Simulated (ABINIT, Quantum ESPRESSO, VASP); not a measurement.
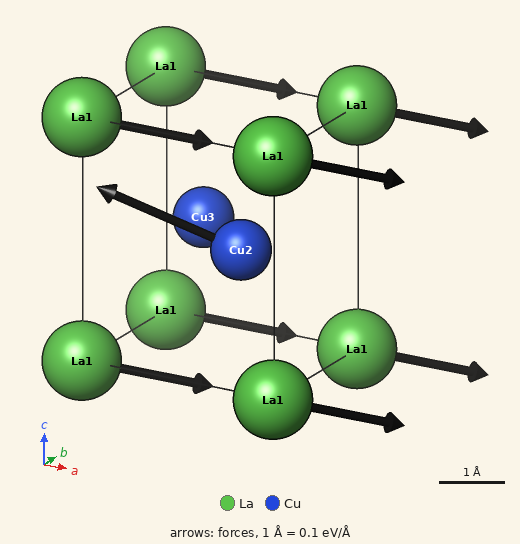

LaCu₂ (3 atoms) with its atoms moved off their places at random, by some hundredths of an ångström. The arrows are the forces from Quantum ESPRESSO (SSSP 1.3 efficiency). The parent cell is a structure as deposited in the Crystallography Open Database.

```
La Cu
1.0
     4.34500    0.00000    0.00000
    -2.17250    3.76288    0.00000
     0.00000    0.00000    3.81900
La Cu
1 2
Direct
  0.99798 0.99145 0.99926
  0.67813 0.33956 0.49093
  0.33771 0.66736 0.50183
```

The same cell was run in three programs or potential sets. Alike in all runs: functional PBE; k mesh 7 × 7 × 7 on the run's cell of 3 atoms; occupations fermi-dirac, width 0.05 eV; no spin polarisation; no spin-orbit coupling. The table gives the size of the force on each atom, with the net force on the cell removed.

| program | force on La1 (eV/Å) | force on Cu2 (eV/Å) | force on Cu3 (eV/Å) |
| --- | --- | --- | --- |
| Quantum ESPRESSO (SSSP 1.3 efficiency) | 0.170 | 0.206 | 0.063 |
| VASP (PBE potentials, release 64 La, Cu) | 0.170 | 0.206 | 0.063 |
| ABINIT (JTH PAW PBE v2.0) | ? | ? | ? |

**Estimate the row of ABINIT (JTH PAW PBE v2.0).**

0.171 eV/Å on La1, 0.207 eV/Å on Cu2 and 0.064 eV/Å on Cu3. The medians of the other rows are 0.170, 0.206, 0.063 eV/Å.

**How well do the programs agree?**

The force on Cu2, the largest, spans 0.206 to 0.207 eV/Å. All rows lie within 0.002 eV/Å of the median force vectors. With one functional throughout, the spread comes from potentials, basis sets and numerical settings. Deviations count direction as well as size.

Wall-clock times with 3 atoms in the input: PBE single point in Quantum ESPRESSO, 7.1 min on one thread of Arm Neoverse V1. The hosts were shared, so the times are rough. The version of Quantum ESPRESSO was 7.5.
